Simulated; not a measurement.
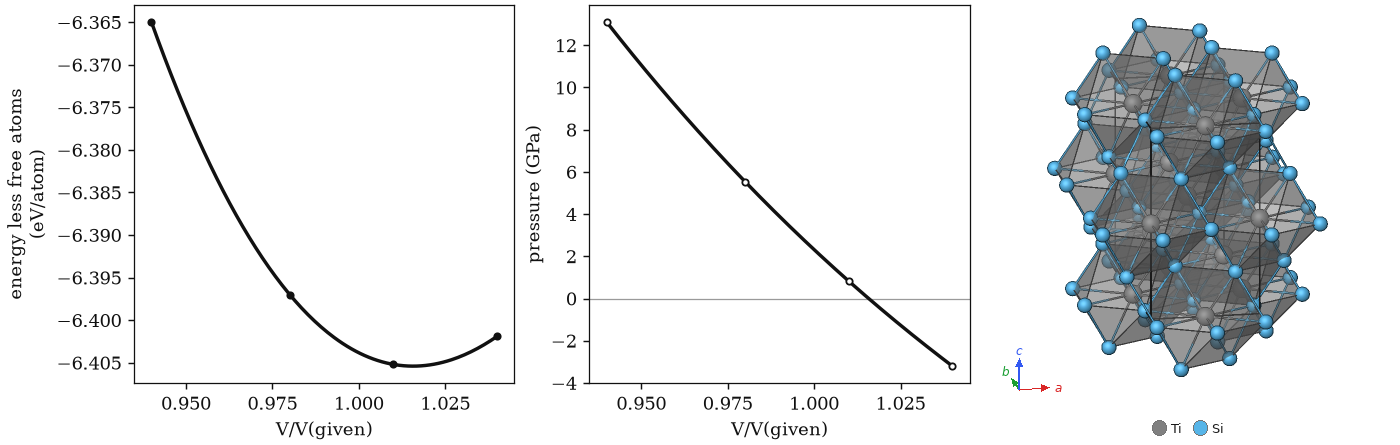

The figure shows the energy less free atoms and pressure against V/V(given) for TiSi₂, space group Fddd (No. 70). The conventional cell is drawn beside the plot.

Cell as given: a = 5.926 Å, b = 4.884 Å, c = 4.760 Å, α = 75.82°, β = 53.04°, γ = 51.14°; 6 atoms.

How it was computed, with an electronic-structure code: periodic Kohn-Sham DFT of a crystal at fixed atoms, scaled to the stated factor times the given cell; pressure positive in compression, energy less spherical unpolarised free atoms. Level: PBE.

```tsv
setting	value
method	all-electron LAPW
relativity	scalar
k mesh	8×8×8
occupations	Fermi–Dirac
smearing width	0.08 eV
basis error target	0.5 (meV/atom)
nucleus	Gaussian
```

V(given) is 13.96 Å³/atom.

Where is the energy less free atoms lowest, and are there other minima?

The lowest computed point is at V/V(given) 1.01 (−6.4052 eV/atom), and no other minimum shows among the points.

Read off the course of the pressure.

It falls from 13.1 GPa at V/V(given) 0.94 to −3.2 GPa at 1.04, and changes sign near 1.02.

Caveats: the atomic fractions, and in a volume scan the shape, are frozen while scaling, which makes layered, chain and framework solids too stiff.

Cost: 4 timed runs behind this (inputs of 6 atoms) needed 24 to 26 s of wall time each, on 2 threads of Intel Xeon 6975P-C (Granite Rapids). Launch command: `dft run input.yaml --threads 2 --pin off --max-ram 6144MiB --backend cpu --events-out ev --progress --plain --runs-dir out`. The hosts were shared, and the program was a development build.
